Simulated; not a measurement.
This input was run:

```
crystal:
  lattice:
    - [3.9091246775, 0.0, 0.0]
    - [0.0, 3.9091246775, 0.0]
    - [0.0, 0.0, 3.9091246775]
  atoms:
    - { symbol: Mn, position: [0.0, 0.0, 0.0], spin: 4.46 }
    - { symbol: Pt, position: [0.0, 0.5, 0.5], spin: 0.21 }
    - { symbol: Pt, position: [0.5, 0.0, 0.5], spin: 0.21 }
    - { symbol: Pt, position: [0.5, 0.5, 0.0], spin: 0.21 }
basis:
  ecutwfc: 500
kpoints:
  mp_grid: { grid: [12, 12, 12] }
  band_path:
    path:
      - [[0.0, 0.0, 0.0], [0.0, 0.5, 0.0], [0.5, 0.5, 0.0], [0.0, 0.0, 0.0], [0.5, 0.5, 0.5], [0.0, 0.5, 0.0]]
      - [[0.5, 0.5, 0.5], [0.5, 0.5, 0.0]]
    npoints: 14
hamiltonian:
  xc: r2scan
scf:
  occupations: { method: gaussian, width: 0.1 }
  n_extra_bands: 10
output:
  forces: true
  stress: true
  eigenvalues: true
  populations: true
  dos: { projected: true, de: 0.02, nscf_kmesh: { grid: [18, 18, 18] } }
  bader: true
  write_density: true
  write_potential: true
  elf: true
  volumetric_format: npy
magnetization:
  spin_polarized: true
checkpoint:
  read: start.run
  write: ck
  compress: false
  write_wavefunctions: false
  write_every: 100000
```

Command:
```bash
dft run input.yaml --threads 1 --pin off --max-ram 2560MiB --backend cpu --events-out ev --progress --plain --runs-dir out
```

What does the calculation give for the electronic structure? The path is Γ–X–M–Γ–R–X|R–M.

A metal: bands cross the Fermi level along this path. Bands cross the Fermi level on every line of the path. The density of states at the Fermi level is about 2.8 per eV and cell (mean within 0.25 eV), or 0.7 per atom. By projected weight, the states within 0.3 eV of the Fermi level are Pt (90 %).

The run may have settled in a state above the lowest, so this need not be the ground state. Spin-orbit coupling is left out, which matters for Pt.

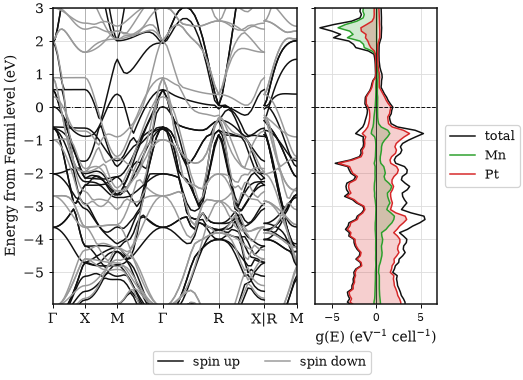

Band structure and density of states. Energies are counted from the Fermi level. The partial curves are projected on Löwdin-orthogonalised atomic shells. Spin-down states are drawn negative.

A run of the calculation behind this (4 atoms in its input, 2 SCF iterations) took 2.5 min (wall time) on one thread of Intel Xeon Platinum 8259CL (Skylake/Cascade Lake), with a peak memory of 0.98 GiB. The host was shared, so the time is rough. The program was a development build.
